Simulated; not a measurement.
**A Fermi-surface study of ScV₂Ga₄ (I4/mmm)**

```
Sc V Ga
1.0
    -3.22717    3.22717    2.57442
     3.22717   -3.22717    2.57442
     3.22717    3.22717   -2.57442
Sc V Ga
1 2 4
Cartesian
  0.0000 0.0000 0.0000
  0.0000 3.2272 1.2872
  3.2272 0.0000 1.2872
  1.9419 1.9419 0.0000
  1.2852 1.2852 2.5744
  1.2852 -1.2852 2.5744
  -1.2852 1.2852 2.5744
```

Method: DFT LDA, scalar-relativistic, plane waves, PAW; levels and slopes on a dense k mesh at the converged density. No spin polarisation. The levels come from a k mesh of 24×24×24 points. The geometry was not relaxed (residual pressure −7 GPa). The cell comes from a database of computed structures, not from a measurement.

## 1. The sheets

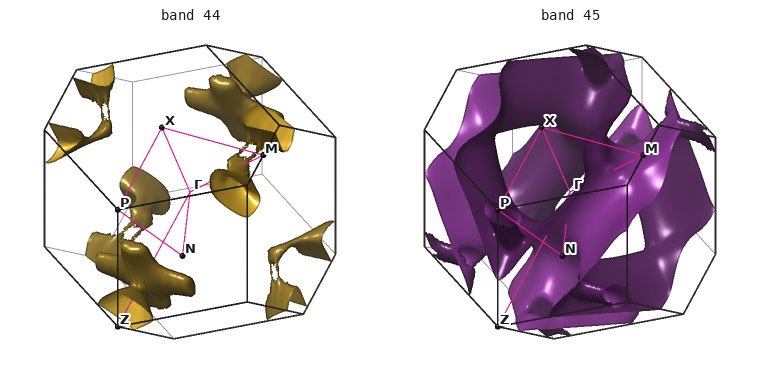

The figure shows the computed Fermi surface of this crystal. Each panel holds one band. The brighter face of a sheet looks towards empty states.

Question: Summarise the topology of this Fermi surface.

Answer: Two bands cross the Fermi level; this is a three-dimensional metal.

Band 44: one hole pocket in a ring or shell around M (5.3 % of the zone).
Band 45: an open network that joins neighbouring zones in all directions (the band is filled at Γ and X and empty at M, P and N).

Question: What does the calculation give for N(E_F) and the Drude plasma frequency?

Answer: The density of states at the Fermi level is 3.6 states/eV per primitive cell. The intraband plasma frequency is 3.0 eV in all directions.

## 2. Weight on the atoms

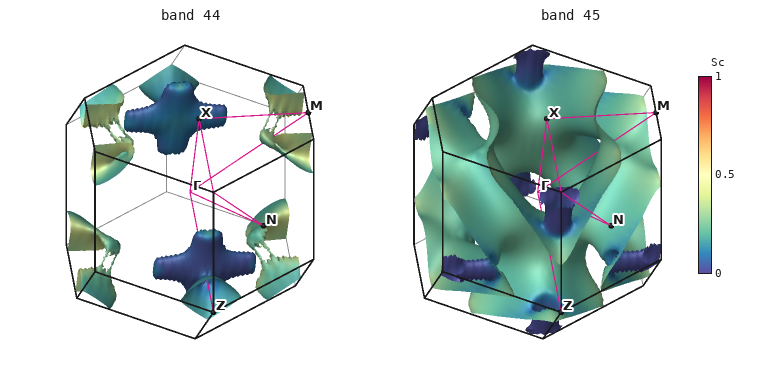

Fermi surface of this crystal, coloured by the weight of the states on Sc (Voronoi cells).

Question: How much Sc character do the sheets have, and what else?

Answer: Band 44 and band 45: V (60 %), Ga (23 %) and Sc (17 %).

## 3. Nesting

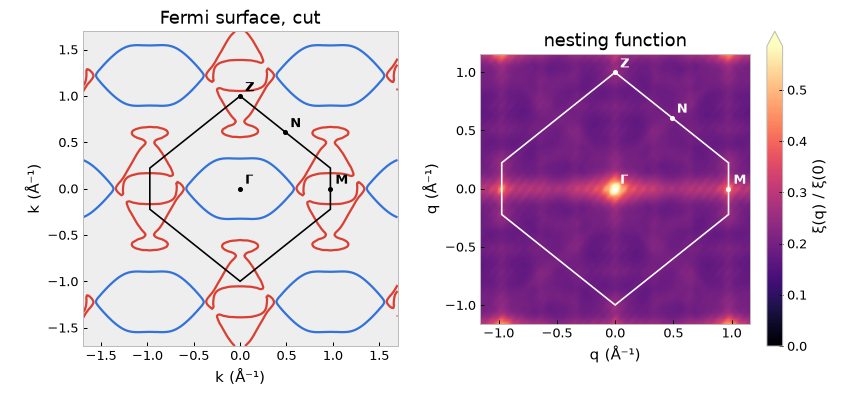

This crystal: a cut of the Fermi surface and the nesting function ξ(q) = Σ δ(ε_k) δ(ε_k+q) over all sheets (each δ a Gaussian as wide as the level changes between mesh points, at least 0.03 eV; heights depend on it), both in the plane through Γ, M and Z.

Question: Where does the nesting function have its highest maximum apart from q = 0?

Answer: The highest maximum lies at M, at q = (−0.50, 0.50, 0.50) in units of the primitive reciprocal vectors. It reaches 0.53 of the value at q = 0, against a mean of 0.20. A peak of ξ alone doesn't prove an instability there.

## 4. Cuts and bands

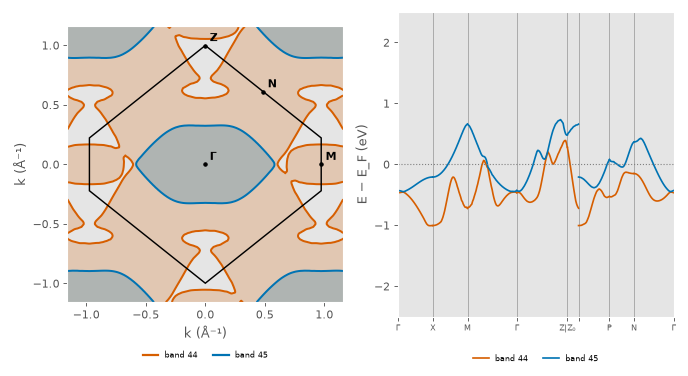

This crystal: cut through the Fermi surface in the plane through Γ, M and Z, filled states shaded, and the bands that cross the Fermi level.

Question: Give each band's level at the labelled points, in eV from the Fermi level.

Answer:
```tsv
band	Γ	M	X	P	N
band 44	−0.47	−0.72	−1.00	−0.53	−0.15
band 45	−0.43	+0.66	−0.21	+0.08	+0.37
```

Negative values are filled states.

## 5. Speeds

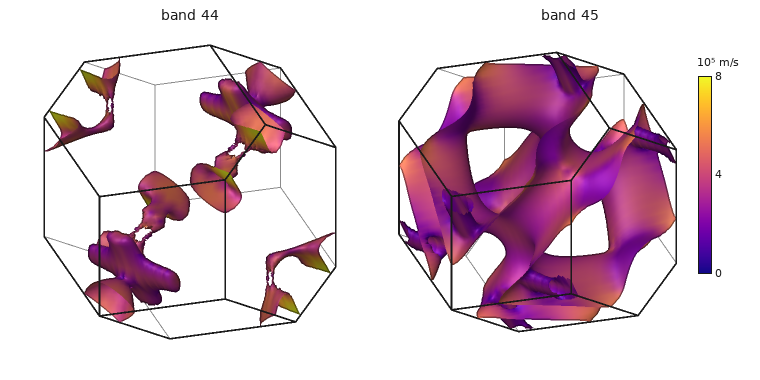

Fermi surface of this crystal, coloured by the Fermi speed.

Question: How fast are the electrons on each sheet?

Answer: Band 44: 2.5 to 7.4 × 10⁵ m/s over most of the sheet, 4.0 × 10⁵ m/s on average over states. Band 45: 1.9 to 4.8 × 10⁵ m/s over most of the sheet, 3.1 × 10⁵ m/s on average over states.

Question: Which of these bands adds most to the density of states at the Fermi level?

Answer: Band 45, with 2.6 of 3.6 states/eV per cell.

A magnetic state wasn't tried and may lie lower. Necks and pockets thinner than about two mesh steps aren't resolved, so separate pockets may in truth be joined.

The run (self-consistency and the dense mesh) took 5.2 min on 2 threads of Arm Neoverse N1 (shared host), peak memory 2.4 GiB.
